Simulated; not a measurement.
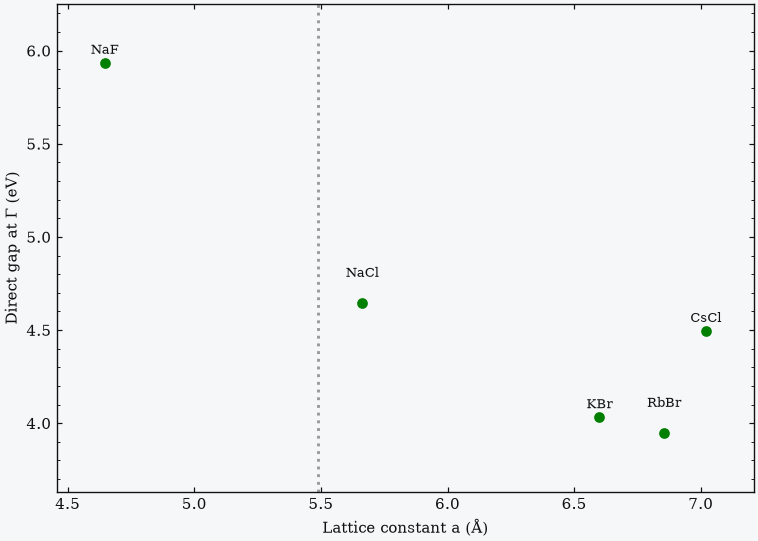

Direct gap at Γ, for six rocksalt crystals against the lattice constant, each in its database cell. All by the program with LDA, without spin-orbit coupling, no moments; potentials: built-in PAW set (NaF, LiBr, NaCl, RbBr and CsCl); built-in PAW (KBr).

```csv
compound,a (Å),k mesh,Γ (eV)
NaF,4.647,10×10×10,5.93
NaCl,5.663,8×8×8,4.65
KBr,6.600,7×7×7,4.03
RbBr,6.855,6×6×6,3.95
CsCl,7.020,8×8×8,4.49
```

Q: LiBr (a = 5.489 Å, dotted line) is left out. Estimate its value at Γ.

A: A straight line through the other values at Γ gives 5.09 eV. The run gives 4.67 eV at Γ, so the line misses by 0.42 eV: a straight line in the lattice constant doesn't capture this level.

Q: Does the value at Γ follow the lattice constant?

A: Loosely: it tends to fall by about 0.7 eV per Å (correlation −0.87). More than one element changes from compound to compound, so size isn't the only cause. The lowest value is 3.95 eV (RbBr) and the highest 5.93 eV (NaF).

The PAW data sets were made with another functional. LDA, GGA and most meta-GGA functionals understate gaps. Spin-orbit coupling is left out, which matters for Cs and Br. The usual form of CsCl is CsCl-type.

Time and hardware: 6 timed runs behind this (inputs of 2 atoms) needed 2.1 to 8.8 s of wall time each (median 3.1 s), on 1 to 2 threads of Arm Neoverse V1 or Intel Xeon Platinum 8488C (Sapphire Rapids), where recorded. Among them: LDA band structure, 3.1 s on 2 threads. Some hosts were shared with other jobs. The program was a development build.
